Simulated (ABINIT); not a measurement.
Input

```
# Datasets: ground state, then fixed potential
ndtset 2

# Pseudopotentials
pp_dirpath "./"
pseudos "O.GGA_PBE-JTH.xml, Li.GGA_PBE-JTH.xml"

# Structure
acell 3*1.0
rprim
     0.0000000000     4.3971175137     4.3971175137
     4.3971175137     0.0000000000     4.3971175137
     4.3971175137     4.3971175137     0.0000000000
ntypat 2
znucl 8 3
natom 3
typat 1 2 2
xred
     0.0000000000     0.0000000000     0.0000000000
     0.2500000000     0.2500000000     0.2500000000
     0.7500000000     0.7500000000     0.7500000000

# Plane-wave basis
ecut 23.0
pawecutdg 45.0

# Exchange and correlation
ixc -116133

# Bands and occupations
occopt 3
tsmear 0.05 eV

# SCF cycle
nstep 100

# Output
iomode 3
prtwf 0
prteig 0
prtebands 0
enunit 1
prtden1 1
prtvha1 1
prtvclmb1 1
prtpot1 1

# Dataset 1
kptopt1 1
ngkpt1 10 10 10
nshiftk1 1
shiftk1 0.0 0.0 0.0
nband1 10
tolvrs1 1.0e-9

# Dataset 2: bands along G-X-W-K-G-L-U-W-L-K
iscf2 -2
getden2 1
nband2 14
nbdbuf2 2
tolwfr2 1.0e-12
kptopt2 -9
ndivsm2 6
prteig2 1
prtvol2 -3
kptbounds2
     0.0000000000     0.0000000000     0.0000000000
     0.5000000000     0.0000000000     0.5000000000
     0.5000000000     0.2500000000     0.7500000000
     0.3750000000     0.3750000000     0.7500000000
     0.0000000000     0.0000000000     0.0000000000
     0.5000000000     0.5000000000     0.5000000000
     0.6250000000     0.2500000000     0.6250000000
     0.5000000000     0.2500000000     0.7500000000
     0.5000000000     0.5000000000     0.5000000000
     0.3750000000     0.3750000000     0.7500000000
```

Run with:

```sh
abinit run.abi > log 2>&1
```

Below, planes, directions and counts refer to the conventional cell (a = 4.65 Å, b = 4.65 Å, c = 4.65 Å, α = 90.00°, β = 90.00°, γ = 90.00°).

Space group Fm-3m; a cell that goes back to a database of computed crystals (as listed there, or changed since), not necessarily the ambient phase; computed pressure about −4 GPa in this cell.

Computed with Kohn-Sham DFT of a periodic cell, PBEsol, JTH PAW PBE v2.0 (ABINIT).

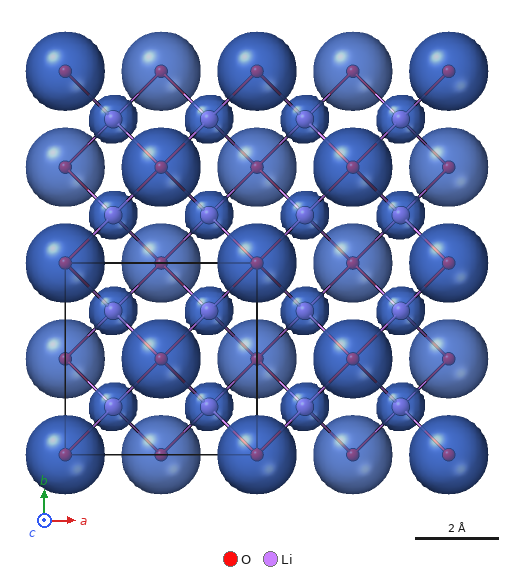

Li₂O. Isosurface of the valence electron density at 0.4 e/Å³ (blue), seen along the c axis. Sticks mark near contacts.

In a PAW calculation such maps are meaningful between the atoms, not at the nuclei.

Which contacts does the surface bridge?

At this value the density breaks into separate islands; it holds about 80 % of the electrons treated as valence. It bridges none of the near contacts. It is pinched off along the shortest Li–O (2.02 Å) contacts. On the grid the lowest density along these lines, outside the cores, is 0.28 e/Å³ (Li–O, 2.02 Å).

Does the calculation give a band gap?

It is gapped, with a Kohn–Sham gap of 4.8 eV at the computed k-points (the band edges may lie off the mesh, which would make the gap smaller).

The PBEsol band structure behind this (3 atoms in its input) took 36 s of wall time on one thread of Arm Neoverse V2. The host was shared with other jobs.
